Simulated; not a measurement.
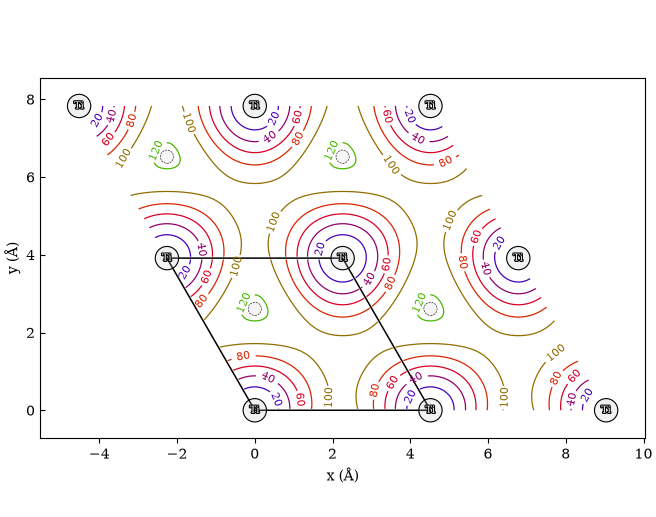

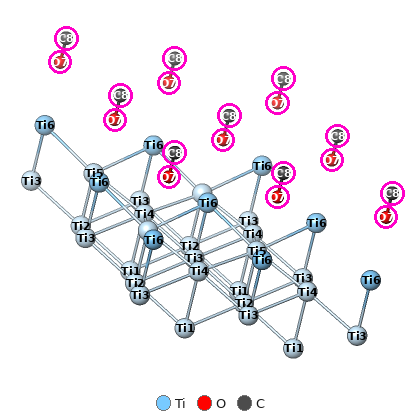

Energy landscape of CO on a Ti(111) slab cut from the Im-3m phase, its upper half relaxed before the scan (6 atoms of substrate and one adsorbate in a 1 × 1 cell). CO (O end down) is moved over the surface cell at a fixed height above a rigid substrate; the origin of the map has the adsorbate above Ti6; the height is held at 3.00 Å. Places are given modulo a cell vector. The map is drawn in real space over the plane of the surface. The grid has 6 × 6 points; 10 points were computed and 26 follow by symmetry. Energies: meV, counted from the lowest grid point. With one adsorbate in each 1 × 1 cell, its nearest image is 4.5 Å away, so neighbouring adsorbates interact. At a fixed height the lowest place need not be the adsorption site. The runs have no spin polarisation; a magnetic state may lie lower. The calculation used DFT PBE+D3(BJ), scalar-relativistic, plane waves, PAW. Settings: cutoff 420 eV, k-mesh 6×6×1, gaussian smearing 0.1 eV, no spin polarisation.

In the figure: contour lines labelled in meV, labelled circles for the atoms of the top layer and small ones for the second layer, the outline of one cell of the 2 × 2 shown. Between grid points the surface is interpolated. The second picture is the structure at the lowest point; rings mark the moved atoms.

What does the map say about the system?

The lowest grid point is at the top site over a surface Ti atom, (0/6, 0/6) of the cell vectors. It is the only kind of minimum in the scanned range. The highest grid point, a threefold hollow over a second-layer Ti atom, (2/6, 4/6) of the cell vectors, lies 122 meV above the lowest. On the interpolated surface the easiest way out of the lowest well to its copy in the next cell or period passes a barrier of about 105 meV.

The values on the grid:

```csv
"second ↓, first →",0/6,1/6,2/6,3/6,4/6,5/6
5/6,29,73,111,111,73,29
4/6,83,111,122,111,83,67
3/6,107,111,111,107,100,100
2/6,83,73,83,100,107,100
1/6,29,29,67,100,100,67
0/6,0,29,83,107,83,29
```

Each point was launched as `dft run input.yaml --threads 1 --pin off --max-ram 3072MiB --backend cpu --events-out ev --progress --plain --runs-dir out`. Time for the 10 points that were run: 10 min on 1 thread of AMD EPYC 7R43 64-Core Processor (Zen 3) (shared host).

PAW datasets: the set soft_1.
